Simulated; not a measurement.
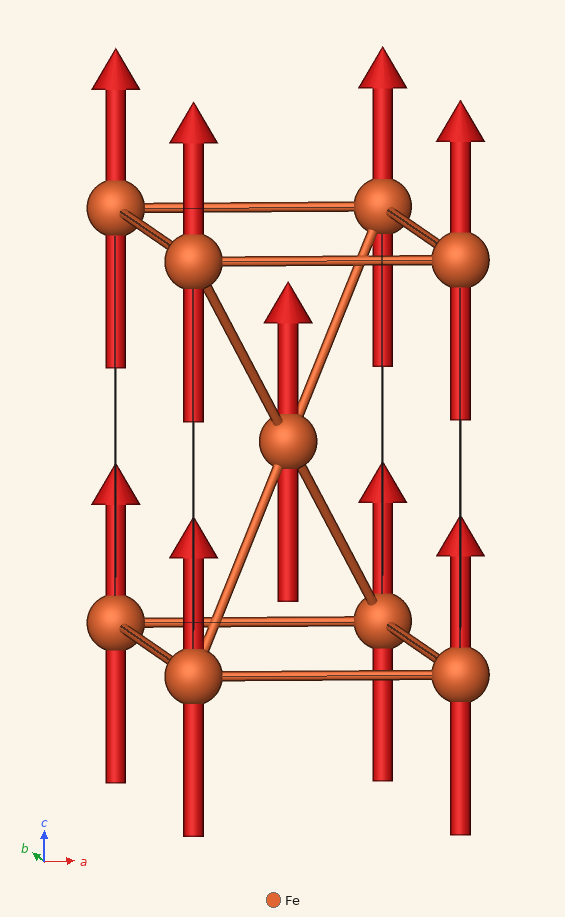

View slightly off an axis, drawn as a ball-and-stick model. Lines trace the edges of the cell (the run's own, in a reduced setting). Arrows are the site magnetic moments above 0.25 μB; longer means larger, and red and blue are up and down (without spin-orbit coupling the axis itself is arbitrary).

This is the state reached for Fe. Theory: DFT PBE, scalar-relativistic, plane waves, PAW. Numerical settings: wavefunction cutoff 420 eV, k-points about 0.30 Å⁻¹ apart, Gaussian smearing of 0.1 eV, collinear spins.

**Characterise the magnetic order.**

Ferromagnetic (within this cell). Site moments: 2 Fe +2.2 μB. The net spin moment of the whole cell is 4.3 μB.

The model was built from a structure based on an entry of the Materials Project. The cell was then strained or its atoms displaced on purpose. It was run through an electronic-structure code as a DFT input.

At this level of theory the cell isn't at rest (compressed, at 6 GPa), so its distances can differ from those at equilibrium, the more so the softer the solid, and its magnetic state may change on relaxation.

Timing: the PBE single point behind this (2 atoms in its input) took 15 s of wall time on 4 threads of Arm Neoverse V1, with a peak memory of 0.69 GiB. Command: `dft run input.yaml --threads 4 --pin off --max-ram 8192MiB --backend cpu --events-out ev --progress --plain --runs-dir out`. The host was shared with other jobs. The program was a development build.
